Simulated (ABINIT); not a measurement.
## Geometry relaxation of ZrS (part 2 of 2)

ZrS (2 atoms in the cell); Kohn-Sham DFT of a periodic cell, PBEsol, PseudoDojo NC SR PBEsol v0.4.1 standard, no spin polarisation (ABINIT 10.8.3); cutoff 897.98 eV, 7×7×7 k-mesh, fermi-dirac of 0.05 eV. The structure derives from an entry of the Crystallography Open Database.

Geometry of the input (Å; fractional positions):
```
0.0000  2.6250  2.6250
2.6250  0.0000  2.6250
2.6250  2.6250  0.0000
Zr 0.0000  0.0000  0.0000
S  0.5000  0.5000  0.5000
```

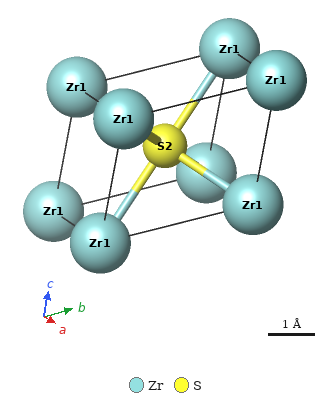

**Figure 1.** The geometry at step 2 of the log (ball-and-stick view of the cell of the calculation, seen slightly off an axis; atoms are numbered from 1 in the order of the input).

The program's output, continued
```
--- !ResultsGS
iteration_state: {dtset: 1, itime: 3, icycle: 1, }
comment   : Summary of ground state results
lattice_vectors:
- [  0.0000000,   4.8803582,   4.8803582, ]
- [  4.8803582,   0.0000000,   4.8803582, ]
- [  4.8803582,   4.8803582,   0.0000000, ]
lattice_lengths: [   6.90187,    6.90187,    6.90187, ]
lattice_angles: [ 60.000,  60.000,  60.000, ] # degrees, (23, 13, 12)
lattice_volume:   2.3247974E+02
convergence: {deltae: -3.553E-13, res2:  7.518E-15, residm:  3.912E-06, diffor: null, }
etotal    :  -6.17268641E+01
entropy   :   0.00000000E+00
fermie    :   4.45432404E-01
cartesian_stress_tensor: # hartree/bohr^3
- [ -9.83311427E-06,   0.00000000E+00,   0.00000000E+00, ]
- [  0.00000000E+00,  -9.83311427E-06,   0.00000000E+00, ]
- [  0.00000000E+00,   0.00000000E+00,  -9.83311427E-06, ]
pressure_GPa:   2.8930E-01
xred      :
- [  0.0000E+00,   0.0000E+00,   0.0000E+00, Zr]
- [  5.0000E-01,   5.0000E-01,   5.0000E-01,  S]
cartesian_forces: # hartree/bohr
- [ -0.00000000E+00,  -0.00000000E+00,  -0.00000000E+00, ]
- [ -0.00000000E+00,  -0.00000000E+00,  -0.00000000E+00, ]
force_length_stats: {min:   0.00000000E+00, max:   0.00000000E+00, mean:   0.00000000E+00, }
...

 Integrated electronic density in atomic spheres:
 ------------------------------------------------
 Atom  Sphere_radius  Integrated_density
    1        2.00000          8.42921892
    2        2.00000          4.04011977

---OUTPUT-----------------------------------------------------------------------

 Cartesian coordinates (xcart) [bohr]
  0.00000000000000E+00  0.00000000000000E+00  0.00000000000000E+00
  4.88035824408904E+00  4.88035824408904E+00  4.88035824408904E+00
 Reduced coordinates (xred)
  0.00000000000000E+00  0.00000000000000E+00  0.00000000000000E+00
  5.00000000000000E-01  5.00000000000000E-01  5.00000000000000E-01
 Cartesian forces (fcart) [Ha/bohr]; max,rms= 0.00000E+00 0.00000E+00 (free atoms)
 -0.00000000000000E+00 -0.00000000000000E+00 -0.00000000000000E+00
 -0.00000000000000E+00 -0.00000000000000E+00 -0.00000000000000E+00
 Gradient of E wrt nuclear positions in reduced coordinates (gred)
  0.00000000000000E+00  0.00000000000000E+00  0.00000000000000E+00
  0.00000000000000E+00  0.00000000000000E+00  0.00000000000000E+00
 Scale of Primitive Cell (acell) [bohr]
  6.90186881803006E+00  6.90186881803006E+00  6.90186881803006E+00
 Real space primitive translations (rprimd) [bohr]
  0.00000000000000E+00  4.88035824408904E+00  4.88035824408904E+00
  4.88035824408904E+00  0.00000000000000E+00  4.88035824408904E+00
  4.88035824408904E+00  4.88035824408904E+00  0.00000000000000E+00
 Unitary Cell Volume (ucvol) [Bohr^3]=  2.32479735966056E+02
 Angles (23,13,12)= [degrees]
  6.00000000000000E+01  6.00000000000000E+01  6.00000000000000E+01
 Lengths [Bohr]
  6.90186881803006E+00  6.90186881803006E+00  6.90186881803006E+00
 Stress tensor in cartesian coordinates (strten) [Ha/bohr^3]
 -9.83311427043936E-06  0.00000000000000E+00  0.00000000000000E+00
  0.00000000000000E+00 -9.83311427043242E-06  0.00000000000000E+00
  0.00000000000000E+00  0.00000000000000E+00 -9.83311427044109E-06
 Total energy (etotal) [Ha]= -6.17268640670838E+01

 Difference of energy with previous step (new-old):
           Absolute (Ha)=-4.38357E-04
           Relative     =-7.10158E-06

--- Iteration: ( 4/50) Internal Cycle: (1/1)
--------------------------------------------------------------------------------

---SELF-CONSISTENT-FIELD CONVERGENCE--------------------------------------------

--- !BeginCycle
iteration_state: {dtset: 1, itime: 4, icycle: 1, }
solver: {iscf: 7, nstep: 80, nline: 4, wfoptalg: 0, }
tolerances: {tolvrs: 1.00E-12, }
...

     iter   Etot(hartree)      deltaE(h)  residm     vres2
 ETOT  1  -61.726841863904    -6.173E+01 3.176E-06 1.956E-01
 ETOT  2  -61.726857465293    -1.560E-05 1.233E-06 6.627E-02
 ETOT  3  -61.726866213971    -8.749E-06 5.205E-07 5.685E-04
 ETOT  4  -61.726866286928    -7.296E-08 2.337E-07 7.280E-06
 ETOT  5  -61.726866287653    -7.257E-10 2.128E-07 7.332E-08
 ETOT  6  -61.726866287661    -8.086E-12 1.345E-07 1.724E-09
 ETOT  7  -61.726866287660     1.506E-12 1.265E-07 1.080E-11
 ETOT  8  -61.726866287661    -8.953E-13 7.984E-08 4.396E-14

 At SCF step    8       vres2   =  4.40E-14 < tolvrs=  1.00E-12 =>converged.

 Cartesian components of stress tensor (hartree/bohr^3)
  sigma(1 1)=  3.75559604E-07  sigma(3 2)=  0.00000000E+00
  sigma(2 2)=  3.75559604E-07  sigma(3 1)=  0.00000000E+00
  sigma(3 3)=  3.75559604E-07  sigma(2 1)=  0.00000000E+00

--- !ResultsGS
iteration_state: {dtset: 1, itime: 4, icycle: 1, }
comment   : Summary of ground state results
lattice_vectors:
- [  0.0000000,   4.8836475,   4.8836475, ]
- [  4.8836475,   0.0000000,   4.8836475, ]
- [  4.8836475,   4.8836475,   0.0000000, ]
lattice_lengths: [   6.90652,    6.90652,    6.90652, ]
lattice_angles: [ 60.000,  60.000,  60.000, ] # degrees, (23, 13, 12)
lattice_volume:   2.3295011E+02
convergence: {deltae: -8.953E-13, res2:  4.396E-14, residm:  7.984E-08, diffor: null, }
etotal    :  -6.17268663E+01
entropy   :   0.00000000E+00
fermie    :   4.44418239E-01
cartesian_stress_tensor: # hartree/bohr^3
- [  3.75559604E-07,   0.00000000E+00,   0.00000000E+00, ]
- [  0.00000000E+00,   3.75559604E-07,   0.00000000E+00, ]
- [  0.00000000E+00,   0.00000000E+00,   3.75559604E-07, ]
pressure_GPa:  -1.1049E-02
xred      :
- [  0.0000E+00,   0.0000E+00,   0.0000E+00, Zr]
- [  5.0000E-01,   5.0000E-01,   5.0000E-01,  S]
cartesian_forces: # hartree/bohr
- [ -0.00000000E+00,  -0.00000000E+00,  -0.00000000E+00, ]
- [ -0.00000000E+00,  -0.00000000E+00,  -0.00000000E+00, ]
force_length_stats: {min:   0.00000000E+00, max:   0.00000000E+00, mean:   0.00000000E+00, }
...

 Integrated electronic density in atomic spheres:
 ------------------------------------------------
 Atom  Sphere_radius  Integrated_density
    1        2.00000          8.43260099
    2        2.00000          4.04334175

---OUTPUT-----------------------------------------------------------------------

 Cartesian coordinates (xcart) [bohr]
  0.00000000000000E+00  0.00000000000000E+00  0.00000000000000E+00
  4.88364749198231E+00  4.88364749198231E+00  4.88364749198231E+00
 Reduced coordinates (xred)
  0.00000000000000E+00  0.00000000000000E+00  0.00000000000000E+00
  5.00000000000000E-01  5.00000000000000E-01  5.00000000000000E-01
 Cartesian forces (fcart) [Ha/bohr]; max,rms= 0.00000E+00 0.00000E+00 (free atoms)
 -0.00000000000000E+00 -0.00000000000000E+00 -0.00000000000000E+00
 -0.00000000000000E+00 -0.00000000000000E+00 -0.00000000000000E+00
 Gradient of E wrt nuclear positions in reduced coordinates (gred)
  0.00000000000000E+00  0.00000000000000E+00  0.00000000000000E+00
  0.00000000000000E+00  0.00000000000000E+00  0.00000000000000E+00
 Scale of Primitive Cell (acell) [bohr]
  6.90652051701073E+00  6.90652051701073E+00  6.90652051701073E+00
 Real space primitive translations (rprimd) [bohr]
  0.00000000000000E+00  4.88364749198231E+00  4.88364749198231E+00
  4.88364749198231E+00  0.00000000000000E+00  4.88364749198231E+00
  4.88364749198231E+00  4.88364749198231E+00  0.00000000000000E+00
 Unitary Cell Volume (ucvol) [Bohr^3]=  2.32950110642345E+02
 Angles (23,13,12)= [degrees]
  6.00000000000000E+01  6.00000000000000E+01  6.00000000000000E+01
 Lengths [Bohr]
  6.90652051701073E+00  6.90652051701073E+00  6.90652051701073E+00
 Stress tensor in cartesian coordinates (strten) [Ha/bohr^3]
  3.75559603728315E-07  0.00000000000000E+00  0.00000000000000E+00
  0.00000000000000E+00  3.75559603730050E-07  0.00000000000000E+00
  0.00000000000000E+00  0.00000000000000E+00  3.75559603724845E-07
 Total energy (etotal) [Ha]= -6.17268662876607E+01

 Difference of energy with previous step (new-old):
           Absolute (Ha)=-2.22058E-06
           Relative     =-3.59742E-08

--- Iteration: ( 5/50) Internal Cycle: (1/1)
--------------------------------------------------------------------------------

---SELF-CONSISTENT-FIELD CONVERGENCE--------------------------------------------

--- !BeginCycle
iteration_state: {dtset: 1, itime: 5, icycle: 1, }
solver: {iscf: 7, nstep: 80, nline: 4, wfoptalg: 0, }
tolerances: {tolvrs: 1.00E-12, }
...

     iter   Etot(hartree)      deltaE(h)  residm     vres2
 ETOT  1  -61.726866257749    -6.173E+01 4.530E-08 2.655E-04
 ETOT  2  -61.726866278920    -2.117E-08 3.017E-08 8.996E-05
 ETOT  3  -61.726866290794    -1.187E-08 3.011E-08 7.648E-07
 ETOT  4  -61.726866290893    -9.885E-11 1.790E-08 9.843E-09
 ETOT  5  -61.726866290894    -8.171E-13 1.831E-08 9.575E-11
 ETOT  6  -61.726866290893     1.037E-12 1.068E-08 2.425E-12
 ETOT  7  -61.726866290893     2.629E-13 1.084E-08 1.562E-14

 At SCF step    7       vres2   =  1.56E-14 < tolvrs=  1.00E-12 =>converged.

 Cartesian components of stress tensor (hartree/bohr^3)
  sigma(1 1)=  1.28945876E-09  sigma(3 2)=  0.00000000E+00
  sigma(2 2)=  1.28945876E-09  sigma(3 1)=  0.00000000E+00
  sigma(3 3)=  1.28945876E-09  sigma(2 1)=  0.00000000E+00

--- !ResultsGS
iteration_state: {dtset: 1, itime: 5, icycle: 1, }
comment   : Summary of ground state results
lattice_vectors:
- [  0.0000000,   4.8835263,   4.8835263, ]
- [  4.8835263,   0.0000000,   4.8835263, ]
- [  4.8835263,   4.8835263,   0.0000000, ]
lattice_lengths: [   6.90635,    6.90635,    6.90635, ]
lattice_angles: [ 60.000,  60.000,  60.000, ] # degrees, (23, 13, 12)
lattice_volume:   2.3293276E+02
convergence: {deltae:  2.629E-13, res2:  1.562E-14, residm:  1.084E-08, diffor: null, }
etotal    :  -6.17268663E+01
entropy   :   0.00000000E+00
fermie    :   4.44455588E-01
cartesian_stress_tensor: # hartree/bohr^3
- [  1.28945876E-09,   0.00000000E+00,   0.00000000E+00, ]
- [  0.00000000E+00,   1.28945876E-09,   0.00000000E+00, ]
- [  0.00000000E+00,   0.00000000E+00,   1.28945876E-09, ]
pressure_GPa:  -3.7937E-05
xred      :
- [  0.0000E+00,   0.0000E+00,   0.0000E+00, Zr]
- [  5.0000E-01,   5.0000E-01,   5.0000E-01,  S]
cartesian_forces: # hartree/bohr
- [ -0.00000000E+00,  -0.00000000E+00,  -0.00000000E+00, ]
- [ -0.00000000E+00,  -0.00000000E+00,  -0.00000000E+00, ]
force_length_stats: {min:   0.00000000E+00, max:   0.00000000E+00, mean:   0.00000000E+00, }
...

 Integrated electronic density in atomic spheres:
 ------------------------------------------------
 Atom  Sphere_radius  Integrated_density
    1        2.00000          8.43247644
    2        2.00000          4.04322303

---OUTPUT-----------------------------------------------------------------------

 Cartesian coordinates (xcart) [bohr]
  0.00000000000000E+00  0.00000000000000E+00  0.00000000000000E+00
  4.88352625038769E+00  4.88352625038769E+00  4.88352625038769E+00
 Reduced coordinates (xred)
  0.00000000000000E+00  0.00000000000000E+00  0.00000000000000E+00
  5.00000000000000E-01  5.00000000000000E-01  5.00000000000000E-01
 Cartesian forces (fcart) [Ha/bohr]; max,rms= 0.00000E+00 0.00000E+00 (free atoms)
 -0.00000000000000E+00 -0.00000000000000E+00 -0.00000000000000E+00
 -0.00000000000000E+00 -0.00000000000000E+00 -0.00000000000000E+00
 Gradient of E wrt nuclear positions in reduced coordinates (gred)
  0.00000000000000E+00  0.00000000000000E+00  0.00000000000000E+00
  0.00000000000000E+00  0.00000000000000E+00  0.00000000000000E+00
 Scale of Primitive Cell (acell) [bohr]
  6.90634905550329E+00  6.90634905550329E+00  6.90634905550329E+00
 Real space primitive translations (rprimd) [bohr]
  0.00000000000000E+00  4.88352625038769E+00  4.88352625038769E+00
  4.88352625038769E+00  0.00000000000000E+00  4.88352625038769E+00
  4.88352625038769E+00  4.88352625038769E+00  0.00000000000000E+00
 Unitary Cell Volume (ucvol) [Bohr^3]=  2.32932761391545E+02
 Angles (23,13,12)= [degrees]
  6.00000000000000E+01  6.00000000000000E+01  6.00000000000000E+01
 Lengths [Bohr]
  6.90634905550329E+00  6.90634905550329E+00  6.90634905550329E+00
 Stress tensor in cartesian coordinates (strten) [Ha/bohr^3]
  1.28945875678410E-09  0.00000000000000E+00  0.00000000000000E+00
  0.00000000000000E+00  1.28945875678410E-09  0.00000000000000E+00
  0.00000000000000E+00  0.00000000000000E+00  1.28945875504938E-09
 Total energy (etotal) [Ha]= -6.17268662908928E+01

 Difference of energy with previous step (new-old):
           Absolute (Ha)=-3.23214E-09
           Relative     =-5.23619E-11

 At Broyd/MD step   5, gradients are converged :
  max grad (force/stress) = 1.2895E-07 < tolmxf= 2.0000E-05 ha/bohr (free atoms)

================================================================================

 ----iterations are completed or convergence reached----

 Mean square residual over all n,k,spin=   41.724E-12; max=  10.841E-09
 reduced coordinates (array xred) for    2 atoms
       0.000000000000      0.000000000000      0.000000000000
       0.500000000000      0.500000000000      0.500000000000
 rms dE/dt=  0.0000E+00; max dE/dt=  0.0000E+00; dE/dt below (all hartree)
    1       0.000000000000      0.000000000000      0.000000000000
    2       0.000000000000      0.000000000000      0.000000000000

 cartesian coordinates (angstrom) at end:
    1      0.00000000000000     0.00000000000000     0.00000000000000
    2      2.58425079879856     2.58425079879856     2.58425079879856

 cartesian forces (hartree/bohr) at end:
    1     -0.00000000000000    -0.00000000000000    -0.00000000000000
    2     -0.00000000000000    -0.00000000000000    -0.00000000000000
 frms,max,avg= 0.0000000E+00 0.0000000E+00   0.000E+00  0.000E+00  0.000E+00 h/b

 cartesian forces (eV/Angstrom) at end:
    1     -0.00000000000000    -0.00000000000000    -0.00000000000000
    2     -0.00000000000000    -0.00000000000000    -0.00000000000000
 frms,max,avg= 0.0000000E+00 0.0000000E+00   0.000E+00  0.000E+00  0.000E+00 e/A
 length scales=  6.906349055503  6.906349055503  6.906349055503 bohr
              =  3.654682528234  3.654682528234  3.654682528234 angstroms
 Fermi (or HOMO) energy (hartree) =   0.44446   Average Vxc (hartree)=  -0.43833
 Eigenvalues (hartree) for nkpt=  20  k points:
 kpt#   1, nband= 13, wtk=  0.00292, kpt=  0.0000  0.0000  0.0000 (reduced coord)
  -1.38612   -0.57724   -0.57724   -0.57724   -0.14360    0.31686    0.31686    0.31686
   0.39099    0.39099    0.39099    0.41733    0.41733
      occupation numbers for kpt#   1
   2.00000    2.00000    2.00000    2.00000    2.00000    2.00000    2.00000    2.00000
   2.00000    2.00000    2.00000    2.00000    2.00000
 prteigrs : prtvol=0 or 1, do not print more k-points.

--- !EnergyTerms
iteration_state     : {dtset: 1, itime: 5, icycle: 1, }
comment             : Components of total free energy in Hartree
kinetic             :  1.85320171308962E+01
hartree             :  7.51800268453628E+00
xc                  : -1.32327619476583E+01
Ewald energy        : -5.02811215912140E+01
psp_core            :  2.13326121624310E+00
local_psp           : -3.31280205342255E+01
non_local_psp       :  6.73220273955131E+00
internal            : -6.17264203018709E+01
'-kT*entropy'       : -4.45989021938802E-04
total_energy        : -6.17268662908928E+01
total_energy_eV     : -1.67967360039551E+03
band_energy         : -4.31264001687068E+00
...

 Cartesian components of stress tensor (hartree/bohr^3)
  sigma(1 1)=  1.28945876E-09  sigma(3 2)=  0.00000000E+00
  sigma(2 2)=  1.28945876E-09  sigma(3 1)=  0.00000000E+00
  sigma(3 3)=  1.28945876E-09  sigma(2 1)=  0.00000000E+00

-Cartesian components of stress tensor (GPa)         [Pressure= -3.7937E-05 GPa]
- sigma(1 1)=  3.79371864E-05  sigma(3 2)=  0.00000000E+00
- sigma(2 2)=  3.79371864E-05  sigma(3 1)=  0.00000000E+00
- sigma(3 3)=  3.79371863E-05  sigma(2 1)=  0.00000000E+00

== END DATASET(S) ==============================================================
================================================================================

 -outvars: echo values of variables after computation  --------
            acell      6.9063490555E+00  6.9063490555E+00  6.9063490555E+00 Bohr
           etotal     -6.1726866291E+01
            fcart     -0.0000000000E+00 -0.0000000000E+00 -0.0000000000E+00
                      -0.0000000000E+00 -0.0000000000E+00 -0.0000000000E+00
            rprim      0.0000000000E+00  7.0710678119E-01  7.0710678119E-01
                       7.0710678119E-01  0.0000000000E+00  7.0710678119E-01
                       7.0710678119E-01  7.0710678119E-01  0.0000000000E+00
           strten      1.2894587568E-09  1.2894587568E-09  1.2894587550E-09
                       0.0000000000E+00  0.0000000000E+00  0.0000000000E+00
           xangst      0.0000000000E+00  0.0000000000E+00  0.0000000000E+00
                       2.5842507988E+00  2.5842507988E+00  2.5842507988E+00
             xred      0.0000000000E+00  0.0000000000E+00  0.0000000000E+00
                       5.0000000000E-01  5.0000000000E-01  5.0000000000E-01
 Calculation completed.
```

Trajectory as extended XYZ (Å, eV, eV/Å), 5 frames, from step=0 to step=4
```
2
Lattice="0.0000 2.6250 2.6250 2.6250 0.0000 2.6250 2.6250 2.6250 0.0000" Properties=species:S:1:pos:R:3:forces:R:3 step=0 energy=-1679.63978
Zr    0.0000    0.0000    0.0000    0.0000   0.0000   0.0000
S     2.6250    2.6250    2.6250    0.0000   0.0000   0.0000
2
Lattice="0.0000 2.6082 2.6082 2.6082 0.0000 2.6082 2.6082 2.6082 0.0000" Properties=species:S:1:pos:R:3:forces:R:3 step=1 energy=-1679.66161
Zr    0.0000    0.0000    0.0000    0.0000   0.0000   0.0000
S     2.6082    2.6082    2.6082    0.0000   0.0000   0.0000
2
Lattice="0.0000 2.5826 2.5826 2.5826 0.0000 2.5826 2.5826 2.5826 0.0000" Properties=species:S:1:pos:R:3:forces:R:3 step=2 energy=-1679.67354
Zr    0.0000    0.0000    0.0000    0.0000   0.0000   0.0000
S     2.5826    2.5826    2.5826    0.0000   0.0000   0.0000
2
Lattice="0.0000 2.5843 2.5843 2.5843 0.0000 2.5843 2.5843 2.5843 0.0000" Properties=species:S:1:pos:R:3:forces:R:3 step=3 energy=-1679.67360
Zr    0.0000    0.0000    0.0000    0.0000   0.0000   0.0000
S     2.5843    2.5843    2.5843    0.0000   0.0000   0.0000
2
Lattice="0.0000 2.5843 2.5843 2.5843 0.0000 2.5843 2.5843 2.5843 0.0000" Properties=species:S:1:pos:R:3:forces:R:3 step=4 energy=-1679.67360
Zr    0.0000    0.0000    0.0000    0.0000   0.0000   0.0000
S     2.5843    2.5843    2.5843    0.0000   0.0000   0.0000
```

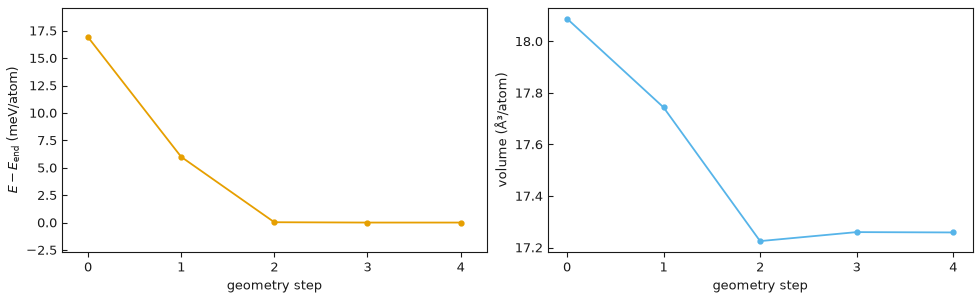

**Figure 2.** Progress of the relaxation, step by step (steps are counted from 0).

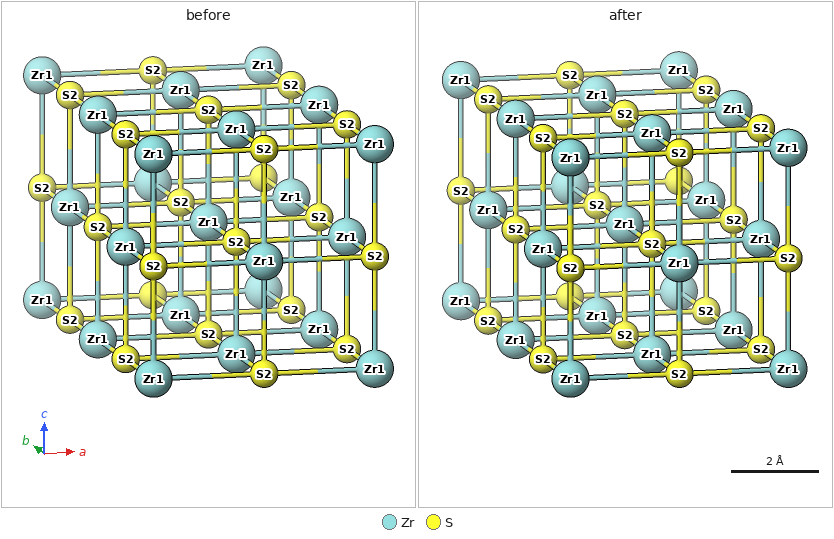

**Figure 3.** Before (left) and after (right) the relaxation, at one scale (ball-and-stick view of the cell 4 times as large as that of the calculation, set on its symmetry axes, repeated 1 × 2 × 1, seen slightly off an axis). The atoms keep their places relative to the cell (all moves are under 0.005 Å). The drawn cell changes as follows: a = b = c 5.250 → 5.169 Å (−1.6 %); the volume changes by −4.6 %. Among the contacts that change: Zr1–S2 2.625 → 2.584 Å. The space group stays Fm-3m (No. 225). The energy falls by 16.9 meV per atom in 4 geometry steps. All forces vanish by symmetry, so only the cell relaxes. (Atoms are counted from 1 in the order of the input.)

The PBEsol cell relaxation behind this (2 atoms in its input) took 63 s of wall time on one thread of Intel Xeon 6975P-C (Granite Rapids). Command: `abinit run.abi > log 2>&1`. The host was shared, so the time is rough.
